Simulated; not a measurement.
**Er: density, localisation and related maps**

Input

```
crystal:
  lattice:
    - [3.5588, 0.0, 0.0]
    - [-1.7794, 3.082011207, 0.0]
    - [0.0, 0.0, 5.5874]
  atoms:
    - { symbol: Er, position: [0.670056, 0.3441, 0.752887], spin: 3.0 }
    - { symbol: Er, position: [0.335195, 0.662397, 0.252737], spin: 3.0 }
hamiltonian:
  xc: pbesol
  pseudopotentials: { kind: paw }
magnetization:
  spin_polarized: true
kpoints:
  mp_grid: { grid: [9, 9, 5] }
scf:
  occupations: { method: fermi_dirac, width: 0.05 }
output:
  forces: true
  stress: true
  eigenvalues: true
  write_density: true
  write_potential: true
  elf: true
  volumetric_format: npy
```

Launched as:

```sh
dft run input.yaml --threads 2 --pin off --max-ram 5632MiB --backend cpu --events-out ev --progress --plain --runs-dir out
```

Below, planes, directions and counts refer to the conventional cell (a = 3.56 Å, b = 5.59 Å, c = 3.56 Å, α = 90.00°, β = 120.00°, γ = 90.00°).

Space group P2₁/m (the run itself found P-1); changed on purpose from its base cell (atoms moved at random by about 0.05 A); the SCF solution may not be the lowest one; no Hubbard U on the f states and no spin–orbit coupling; the program warned that an open shell was started evenly filled; spin-polarised.

Level of theory: Kohn-Sham DFT of a periodic cell, PBEsol, built-in PAW.

The density is the valence pseudo-density of a PAW calculation; it isn't the true density close to the nuclei.

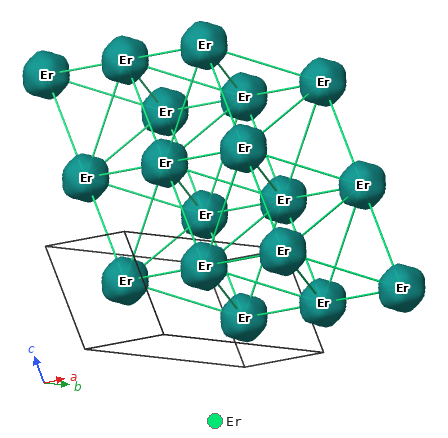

Figure 1. Isosurfaces of the spin density at +0.5 (teal) and −0.5 e/Å³ (pink), seen at an oblique angle. Sticks mark near contacts.

**Describe the spin distribution.**

The largest spin moments sit on Er: +2.4 μB (×2) in one cell of 2 atoms: parallel moments (a ferromagnetic arrangement) in this solution. The cell of the calculation (2 atoms) carries 4.7 μB of net spin moment. Only one sign reaches the isovalue.

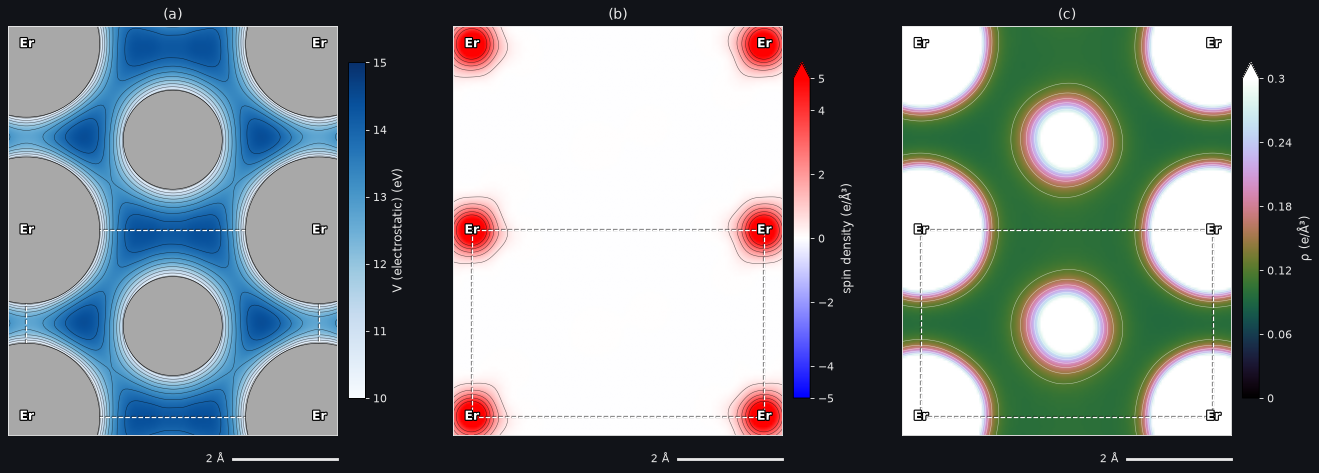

Figure 2. (a) electrostatic potential energy of an electron; (b) magnetisation density (up minus down); (c) valence pseudo-density on the (100) plane of the conventional cell. Grey discs cover the atomic cores in the potential map.

**What does the map show?**

- The plane passes through Er nuclei.
- Er–Er (3.56 Å): the density is about 0.1 e/Å³ at the midpoint.
- Between the atoms the lowest density in this plane is 0.09 e/Å³.
- Outside the cores the potential energy rises away from the atoms and is highest about 2.0 Å from the nearest atoms; its zero is arbitrary.
